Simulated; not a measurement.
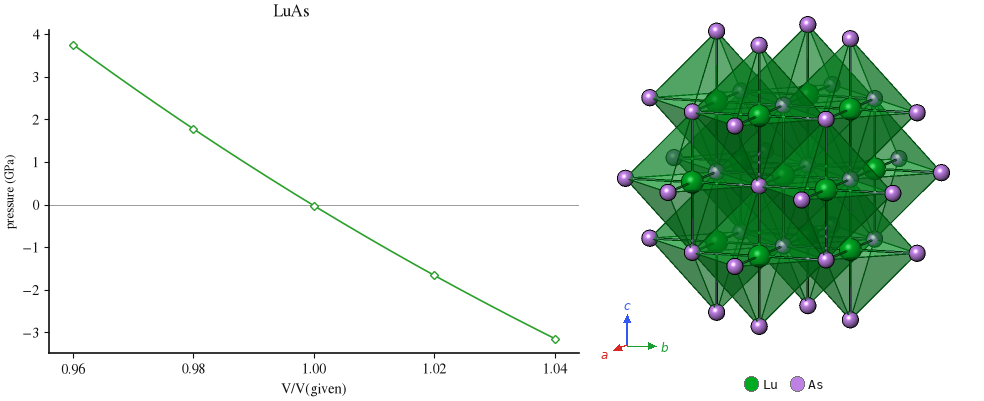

**Figure.** Pressure against V/V(given) for LuAs, space group Fm-3m (No. 225). The conventional cell is drawn beside the plot.

V(given) is 22.86 Å³/atom.

The pressure falls from 3.755 GPa at V/V(given) 0.96 to −3.145 GPa at 1.04, and changes sign near 1.00. The volume at zero pressure from a fit of the pressures is 22.9 Å³/atom. The bulk modulus from that fit is 86 GPa.

How it was computed, with an electronic-structure code: periodic Kohn-Sham DFT of a crystal at fixed atoms, scaled to the stated factor times the given cell; pressure positive in compression. Level: r2SCAN.

method all-electron LAPW; relativity scalar; k mesh 10×10×10; occupations Fermi–Dirac; smearing width 0.08 eV; basis error target 0.5 (meV/atom); nucleus Gaussian.

Cell as given: a = 4.014 Å, b = 4.014 Å, c = 4.014 Å, α = 60.00°, β = 60.00°, γ = 60.00°; 2 atoms.

Limits of the calculation: no spin-orbit coupling on heavy atoms.

Time and hardware: 5 timed runs behind this (inputs of 2 atoms) took 21 to 41 s of wall time each (median 24 s), on one thread of Arm Neoverse V2. The hosts were shared with other jobs. The program was a development build.
